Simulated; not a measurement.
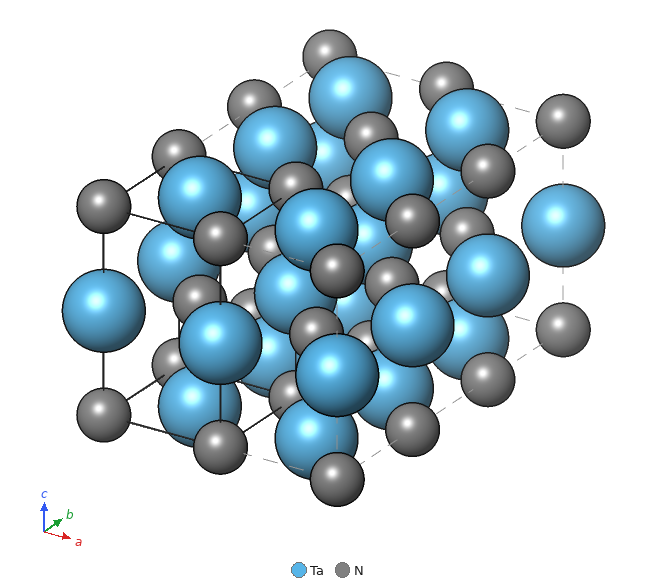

Spheres-only drawing of the structure, looking from a general direction. 2×3×1 cells are drawn; the solid outline is the conventional unit cell. Cell: a = 2.835 Å, b = 2.835 Å, c = 4.707 Å, α = 90.00°, β = 90.00°, γ = 90.00°.

Explain the picture.

- Its composition is TaN.
- Space group I4/mmm (No. 139), lattice body-centred tetragonal.
- With Z = 2, the cell contains 2 Ta, 2 N.

The cell started as a structure as deposited in the Crystallography Open Database. The cell was then strained or its atoms displaced on purpose. A calculation with the program used it as input.

At this level of theory the run's own cell isn't at rest (compressed, at 84 GPa), so its distances can differ from those at equilibrium, the more so the softer the solid.

Run time: the PBE single point behind this (2 atoms in its input) needed 3.3 s of wall time on one thread of Intel Xeon 6975P-C (Granite Rapids), with a peak memory of 0.43 GiB. The host was shared with other jobs. The program was a development build.
